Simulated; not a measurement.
System: GaN, space group F-43m (No. 216).

The given structure:
```xyz
2
Lattice="0.0000 2.2743 2.2743 2.2743 0.0000 2.2743 2.2743 2.2743 0.0000" Properties=species:S:1:pos:R:3 pbc="T T T"
Ga    0.0000    0.0000    0.0000
N     3.4114    3.4114    3.4114
```

How it was computed, with an electronic-structure code: harmonic phonon frequencies at the irreducible points of a q mesh with atoms at rest in the given cell, q in fractions of the reciprocal cell vectors, no long-range term at q = 0, imaginary frequencies are negative, the first points where there are many; plane waves with PAW datasets. Level: PBE, no spin polarisation.

- wave cutoff: 420 eV
- k mesh: 12×12×12
- occupations: fixed
- pressure: 0 GPa
- phonon method: linear response
- q mesh: 4×4×4

Predict the phonon frequencies at several wave vectors (in fractions of the reciprocal vectors of the given cell).

No frequency is imaginary, so the structure is stable to these displacements at the wave vectors computed. The highest mode among the wave vectors computed lies at 676.8 cm⁻¹, at (0 0 0.25) (at the zone centre itself the field of polar modes is left out).

| at | frequency (cm⁻¹) |
| --- | --- |
| (0 0 0) | 0.0 |
| (0 0 0) | 0.0 |
| (0 0 0) | 0.0 |
| (0 0 0) | 516.4 |
| (0 0 0) | 516.4 |
| (0 0 0) | 516.4 |
| (0 0 0.25) | 101.4 |
| (0 0 0.25) | 101.4 |
| (0 0 0.25) | 227.5 |
| (0 0 0.25) | 529.5 |
| (0 0 0.25) | 529.5 |
| (0 0 0.25) | 676.8 |
| (0 0 −0.5) | 134.2 |
| (0 0 −0.5) | 134.2 |
| (0 0 −0.5) | 324.9 |
| (0 0 −0.5) | 538.4 |
| (0 0 −0.5) | 538.4 |
| (0 0 −0.5) | 657.0 |
| (0 0.25 0.25) | 143.7 |
| (0 0.25 0.25) | 143.7 |
| (0 0.25 0.25) | 223.3 |
| (0 0.25 0.25) | 551.8 |
| (0 0.25 0.25) | 551.8 |
| (0 0.25 0.25) | 675.9 |
| (0 0.25 −0.5) | 166.7 |
| (0 0.25 −0.5) | 204.4 |
| (0 0.25 −0.5) | 293.9 |
| (0 0.25 −0.5) | 560.0 |
| (0 0.25 −0.5) | 590.0 |
| (0 0.25 −0.5) | 651.3 |
| (0 0.25 −0.25) | 143.6 |
| (0 0.25 −0.25) | 204.0 |
| (0 0.25 −0.25) | 270.1 |
| (0 0.25 −0.25) | 541.2 |
| (0 0.25 −0.25) | 591.2 |
| (0 0.25 −0.25) | 656.7 |
| (0 −0.5 −0.5) | 184.9 |
| (0 −0.5 −0.5) | 184.9 |
| (0 −0.5 −0.5) | 331.5 |
| (0 −0.5 −0.5) | 576.7 |
| (0 −0.5 −0.5) | 576.7 |
| (0 −0.5 −0.5) | 648.0 |
| (0.25 −0.5 −0.25) | 199.1 |
| (0.25 −0.5 −0.25) | 232.9 |
| (0.25 −0.5 −0.25) | 287.1 |
| (0.25 −0.5 −0.25) | 587.4 |
| (0.25 −0.5 −0.25) | 598.2 |
| (0.25 −0.5 −0.25) | 642.0 |

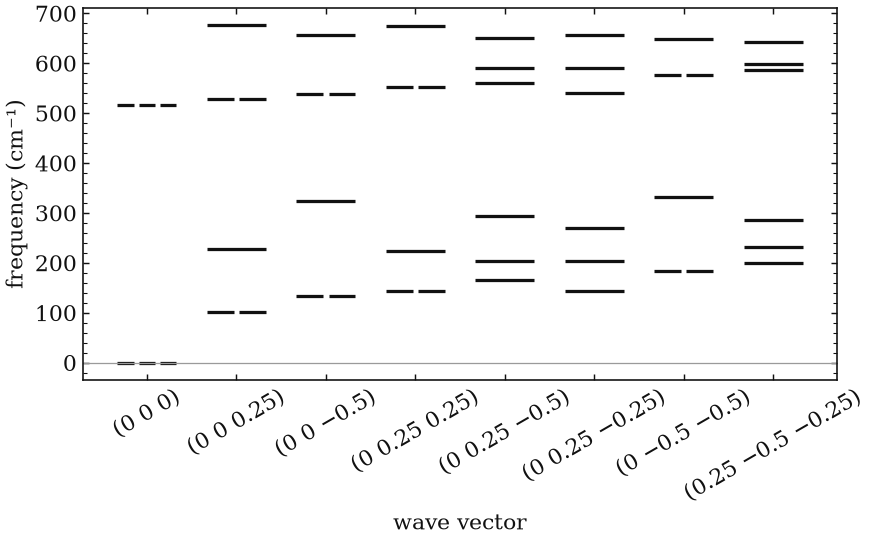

Imaginary frequencies are drawn as negative.

Limits of the calculation: response not fully shown to be converged on the k mesh.

Cost: the PBE phonon run behind this took 8.3 min (wall time) on one thread of Intel Xeon Platinum 8259CL (Skylake/Cascade Lake), with a peak memory of 1.6 GiB. The command was `dft run input.yaml --threads 1 --pin off --max-ram 2560MiB --backend cpu --events-out ev --progress --plain --runs-dir out`. The host was shared, so the time is rough. The program was a development build.
